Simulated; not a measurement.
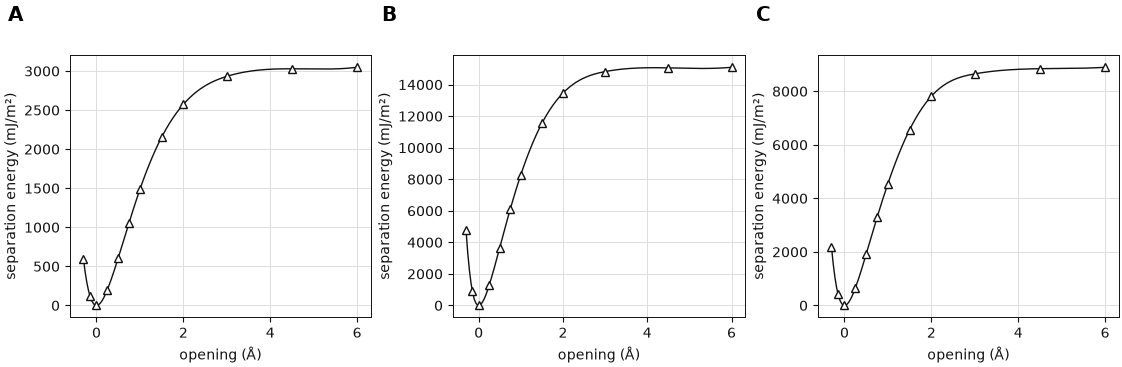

Each panel shows the separation energy against opening for one of these solids: AlN, F-43m (No. 216), 10.4 Å³/atom; BN, P6_3mc (No. 186), 5.9 Å³/atom; Ga₂AsP, R3m (No. 160), 21.5 Å³/atom.

Method: rigid opening of a crystal across a plane by lengthening cell vector c along the normal, one cut a cell, unrelaxed, by plane-wave density functional theory with PAW datasets, free energies less that of the undisturbed cell; scalar-relativistic. Level: r2SCAN, no spin polarisation.

Question: Which panel belongs to which solid?

Answer: A is Ga₂AsP (separation energy from 0.0 mJ/m² to 3048.4 mJ/m²); B is BN (separation energy from 0.0 mJ/m² to 15099.3 mJ/m²); C is AlN (separation energy from 0.0 mJ/m² to 8897.0 mJ/m²).

For AlN, limits of the calculation: gap closes along the scan on a mesh chosen for the insulator; no spin polarisation, a magnetic state may lie lower; reference crystal is not relaxed.

For BN, limits of the calculation: gap closes along the scan on a mesh chosen for the insulator; no spin polarisation, a magnetic state may lie lower.

For Ga₂AsP, limits of the calculation: gap closes along the scan on a mesh chosen for the insulator.

Timing: 36 of the runs behind this (r2SCAN single point; inputs of 12 atoms) needed 2.9 to 63 s of wall time each (median 7.8 s), on 2 threads of various AMD EPYC, Arm Neoverse and Intel Xeon processors. Launch command: `dft run input.yaml --threads 2 --pin off --max-ram 5120MiB --backend cpu --events-out ev --progress --plain --runs-dir out`. The hosts were shared, and the program was a development build.
